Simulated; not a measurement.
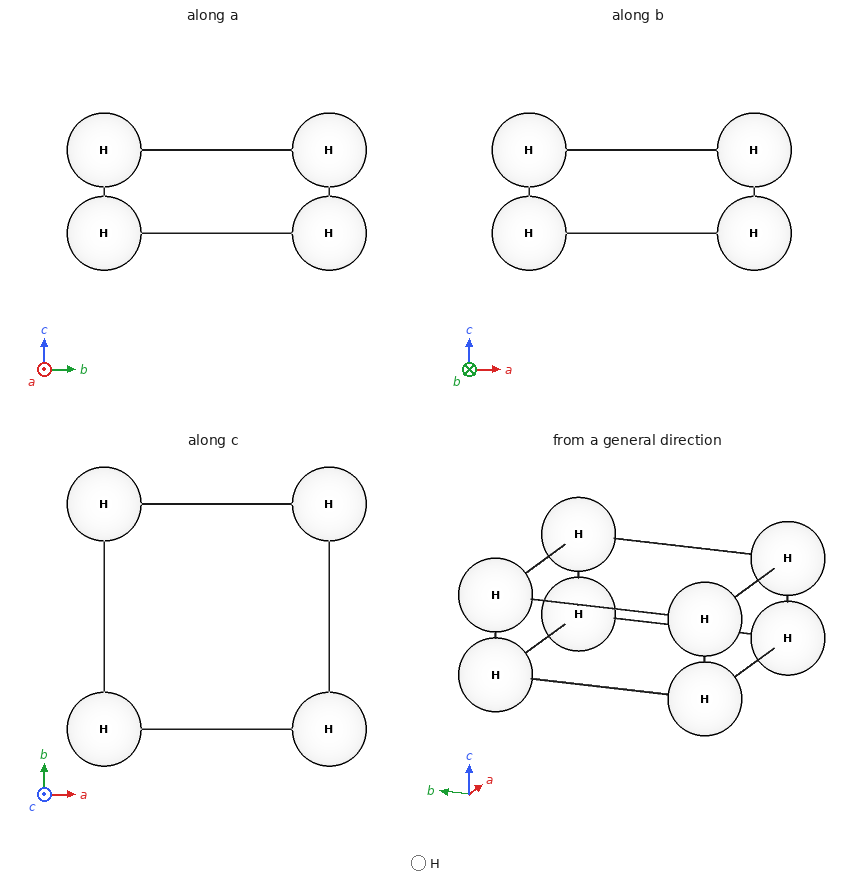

Drawn in the spheres-only manner and seen along the a axis, along the b axis, along the c axis and from a general direction. Thin lines show the conventional unit cell, with boundary atoms drawn in all their periodic places.

Cell dimensions are a = 2.650 Å, b = 2.650 Å, c = 0.980 Å, α = 90.00°, β = 90.00°, γ = 90.00°.

What is the cell content?

1 (hydrogen), counting shared atoms by their share.

What is the Hermann-Mauguin symbol of the space group?

P4/mmm (No. 123), with H on 1a.

Starting structure: a structure listed in the Materials Project. Earlier steps of the study may have refined or changed the cell and positions. It went into a calculation with the program.

Cost: the LDA single point behind this needed 1.5 s (wall time) on one thread (processor not recorded). The program was a development build.
